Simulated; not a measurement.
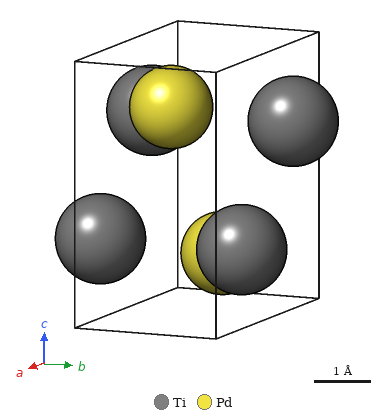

View slightly off an axis, drawn as a spheres-only model. The conventional unit cell is drawn as a box.

TiPd, space group Pmma (No. 51), a = 4.595 Å, b = 2.796 Å, c = 4.901 Å, α = 90.00°, β = 90.00°, γ = 90.00°. It goes back to a structure listed in the Materials Project. Earlier steps of the study may have refined or changed the cell and positions. It was run through an electronic-structure code as a DFT input.

This one geometry was computed with an electronic-structure code (DFT, plane waves, PAW) at four levels of theory: r2SCAN, PBEsol, PBE with spin-orbit coupling and PBE.

**Which level gives the highest pressure at this volume, and what does that say about its equilibrium volume?**

Highest: PBE with spin-orbit coupling (0.0 GPa) and PBE (0.0 GPa), which points to the largest equilibrium volume. Lowest, with the smallest volume: PBEsol (-6.7 GPa). Levels within 0.5 GPa of each other can't be told apart.

**How does the band gap change with the level of theory?**

All levels give a metal.

**Collect the results in a table.**

| level | cutoff (eV) | k-mesh of the run's cell | gap (eV) | pressure (GPa) |
| --- | --- | --- | --- | --- |
| r2SCAN | 500 | 10×16×10 | metal | -3.3 |
| PBEsol | 420 | 10×16×10 | metal | -6.7 |
| PBE with spin-orbit coupling | 420 | 10×16×10 | metal | 0.0 |
| PBE | 420 | 10×16×10 | metal | 0.0 |

Gaps are taken on the k-mesh, the band path or extra points of each run.

Wall times with 4 atoms in the input: PBEsol single point, 1.7 min; PBE single point, 1.7 min; r2SCAN single point, 3.3 min; PBE single point with spin-orbit coupling, 7.7 min. They ran on one thread (processor not recorded). This isn't a like-for-like benchmark. The program was a development build.
